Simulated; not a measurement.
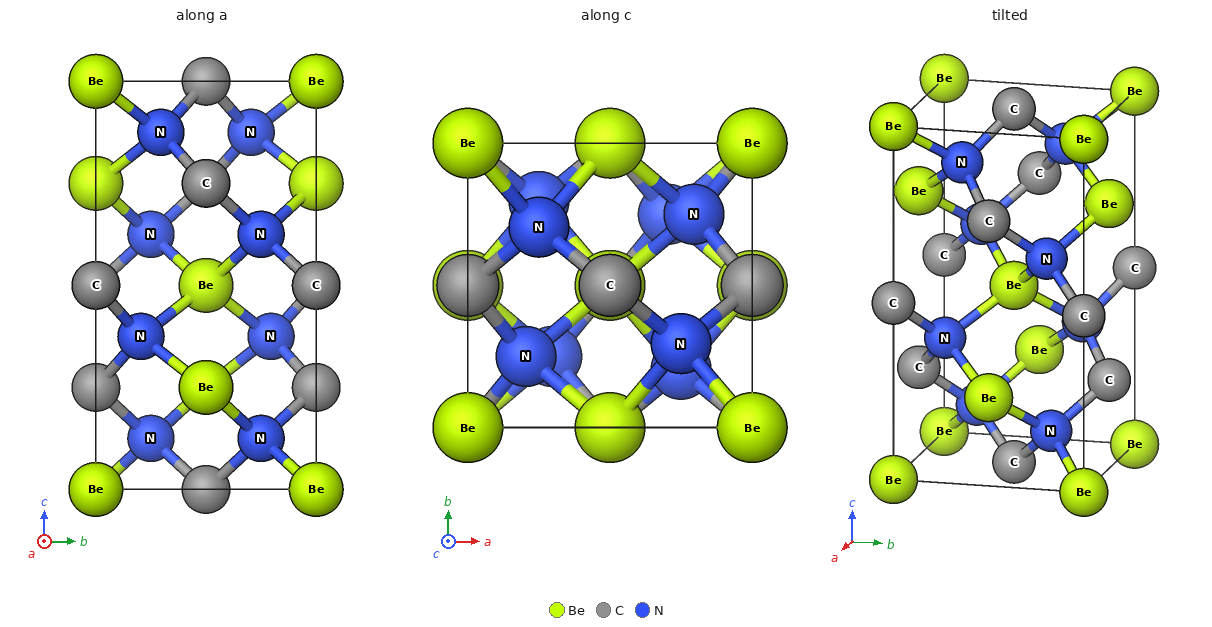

An orthographic ball-and-stick view of the structure, along the a axis, along the c axis and slightly off an axis. The parallelepiped is the conventional unit cell.

Cell: a = 3.75 Å, b = 3.75 Å, c = 6.95 Å, α = 90.00°, β = 90.00°, γ = 90.00°.

**Count the atoms and give the formula.**

BeCN$_{2}$. The cell holds 4 Be, 4 C, 8 N, counting shared atoms by their share.

**What are the crystal system and the lattice centring?**

Body-centred tetragonal.

**Which known structure type is this?**

Chalcopyrite.

**How many neighbours does N have, and of what kind?**

Two Be and two C in a distorted tetrahedral arrangement (about 1.7 Å to Be, 1.5 Å to C).

It goes back to a structure listed in the Materials Project. Earlier steps of the study may have refined or changed the cell and positions. It was run through an electronic-structure code as a DFT input.

Time and hardware: the PBE single point behind this (8 atoms in its input) needed 1.7 s on one thread of Intel Xeon Gold 6455B (Sapphire Rapids). The host was shared, and the program was a development build.
